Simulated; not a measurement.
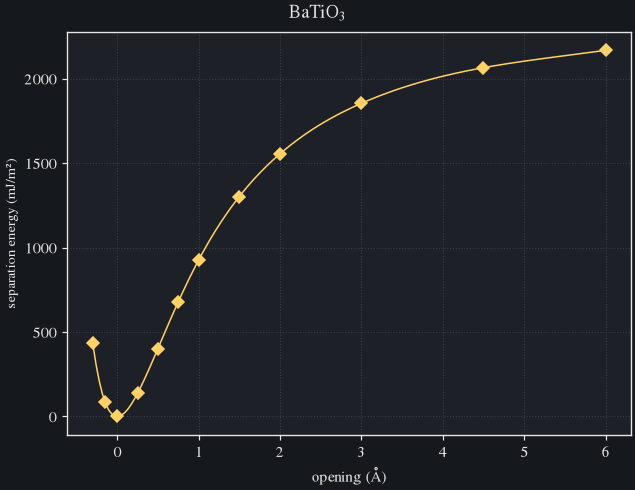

The picture above shows the separation energy against opening for BaTiO₃, space group R3m (No. 160).

Structure:
```yaml
crystal:
  lattice:
    - [2.86307, -1.65299, -2.35630]
    - [0.00000, 3.30599, -2.35630]
    - [8.58921, 4.95898, 7.06890]
  atoms:
    - { symbol: Ba, position: [0.99505, 0.99505, 0.91940] }
    - { symbol: Ba, position: [0.99505, 0.99505, 0.25273] }
    - { symbol: Ba, position: [0.99505, 0.99505, 0.58607] }
    - { symbol: Ti, position: [0.48081, 0.48081, 0.09081] }
    - { symbol: Ti, position: [0.48081, 0.48081, 0.42415] }
    - { symbol: Ti, position: [0.48081, 0.48081, 0.75748] }
    - { symbol: O, position: [0.51161, 0.02223, 0.08055] }
    - { symbol: O, position: [0.51161, 0.02223, 0.41388] }
    - { symbol: O, position: [0.51161, 0.02223, 0.74721] }
    - { symbol: O, position: [0.02223, 0.51161, 0.08055] }
    - { symbol: O, position: [0.02223, 0.51161, 0.41388] }
    - { symbol: O, position: [0.02223, 0.51161, 0.74721] }
    - { symbol: O, position: [0.51161, 0.51161, 0.24367] }
    - { symbol: O, position: [0.51161, 0.51161, 0.57701] }
    - { symbol: O, position: [0.51161, 0.51161, 0.91034] }
```

Calculation: rigid opening of a crystal across a plane by lengthening cell vector c along the normal, one cut a cell, unrelaxed, by plane-wave density functional theory with PAW datasets, free energies less that of the undisturbed cell; scalar-relativistic. Level: PBE, no spin polarisation.

- wave cutoff: 420 eV
- k mesh: 6×6×2
- occupations: Gaussian
- smearing width: 0.05 eV
- k shift: (0, 0, 0) (mesh steps)
- start: relaxed
- height of the cut: 0 (fraction of cell vector c)

From this curve and the settings, what does the calculation give for the traction and gap on the k mesh at the same points?

The traction goes from −35.70 GPa at opening −0.30 Å to 0.51 GPa at 6.00 Å, not monotonically, with a high of 11.28 GPa at 0.50 Å. The gap on the k mesh is zero at opening 4.50 Å and 6.00 Å and open elsewhere, at most 2.627 eV at 0.00 Å.

```json
{"opening (Å)": "-0.30", "traction (GPa)": "-35.70", "gap on the k mesh (eV)": "2.511"}
{"opening (Å)": "-0.15", "traction (GPa)": "-12.74", "gap on the k mesh (eV)": "2.585"}
{"opening (Å)": "0.00", "traction (GPa)": "-0.02", "gap on the k mesh (eV)": "2.627"}
{"opening (Å)": "0.25", "traction (GPa)": "9.19", "gap on the k mesh (eV)": "2.439"}
{"opening (Å)": "0.50", "traction (GPa)": "11.28", "gap on the k mesh (eV)": "2.238"}
{"opening (Å)": "0.75", "traction (GPa)": "10.61", "gap on the k mesh (eV)": "2.033"}
{"opening (Å)": "1.00", "traction (GPa)": "9.09", "gap on the k mesh (eV)": "1.805"}
{"opening (Å)": "1.50", "traction (GPa)": "6.13", "gap on the k mesh (eV)": "1.333"}
{"opening (Å)": "2.00", "traction (GPa)": "4.15", "gap on the k mesh (eV)": "0.881"}
{"opening (Å)": "3.00", "traction (GPa)": "2.13", "gap on the k mesh (eV)": "0.150"}
{"opening (Å)": "4.50", "traction (GPa)": "0.92", "gap on the k mesh (eV)": "0.000"}
{"opening (Å)": "6.00", "traction (GPa)": "0.51", "gap on the k mesh (eV)": "0.000"}
```

Caveats: gap closes along the scan on a mesh chosen for the insulator; no spin polarisation, a magnetic state may lie lower.

Run times: 12 of the runs behind this (PBE single point; inputs of 15 atoms) took 18 to 57 s of wall time each (median 22 s), on 2 threads of Arm Neoverse V1. Launch command: `dft run input.yaml --threads 2 --pin off --max-ram 5120MiB --backend cpu --events-out ev --progress --plain --runs-dir out`. The hosts were shared, and the program was a development build.
